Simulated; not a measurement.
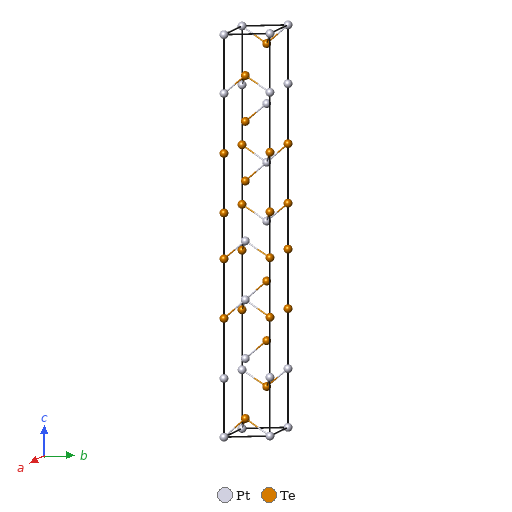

System: Te₄Pt₃, space group R-3m (No. 166). The picture shows the conventional cell.

Structure:
```yaml
crystal:
  lattice:
    - [1.99400, 1.15124, 11.79667]
    - [-1.99400, 1.15124, 11.79667]
    - [0.00000, -2.30247, 11.79667]
  atoms:
    - { symbol: Pt, position: [0.85400, 0.85400, 0.85400] }
    - { symbol: Pt, position: [0.14600, 0.14600, 0.14600] }
    - { symbol: Pt, position: [0.00000, 0.00000, 0.00000] }
    - { symbol: Te, position: [0.70500, 0.70500, 0.70500] }
    - { symbol: Te, position: [0.29500, 0.29500, 0.29500] }
    - { symbol: Te, position: [0.55700, 0.55700, 0.55700] }
    - { symbol: Te, position: [0.44300, 0.44300, 0.44300] }
```

Method: plane-wave DFT, no spin polarisation; energies at scaled volumes of the given cell, shape and fractions fixed, counted from the fit's minimum, third-order Birch-Murnaghan fit. Level: PBEsol.

k mesh 8×8×8; occupations Fermi–Dirac; smearing width 0.05 eV; potentials built-in PAW; wave cutoff 420 eV; density cutoff 1680 eV.

Describe the result: the energy and pressure against volume. The volume takes the values 21.82, 22.28, 22.75, 23.21, 23.68, 24.14, 24.60 Å³/atom.

A third-order Birch–Murnaghan fit gives V0 = 22.98 Å³/atom, B0 = 124 GPa and B′ = 5.1. The energy is 25.07 meV/atom at volume 21.82 Å³/atom and 38.70 meV/atom at 24.60 Å³/atom; the lowest computed point is at volume 23.21 Å³/atom (0.90 meV/atom), and no other minimum shows. The pressure falls from 7.30 GPa at volume 21.82 Å³/atom to −7.12 GPa at 24.60 Å³/atom, and changes sign near 22.98 Å³/atom.

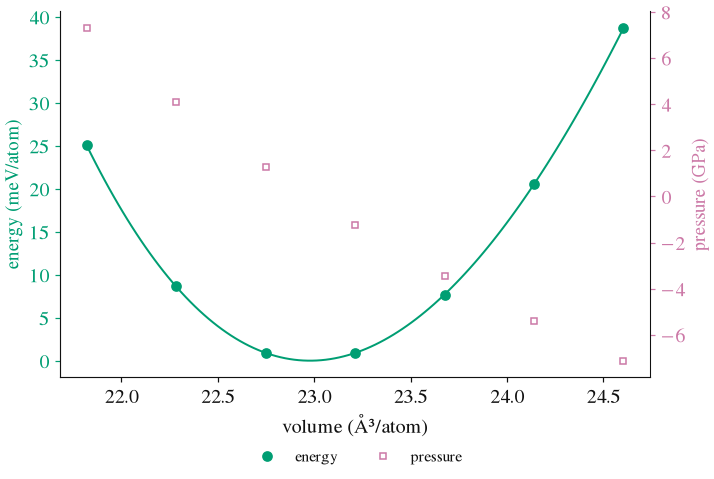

Limits of the calculation: spin-orbit coupling left out, heavy elements; the atomic fractions, and in a volume scan the shape, are frozen while scaling, which makes layered, chain and framework solids too stiff.

Cost: the PBEsol equation of state behind this (7 atoms in its input) took 36 s of wall time on 4 threads of Intel Xeon 6975P-C (Granite Rapids). The host was shared with other jobs. The program was a development build.
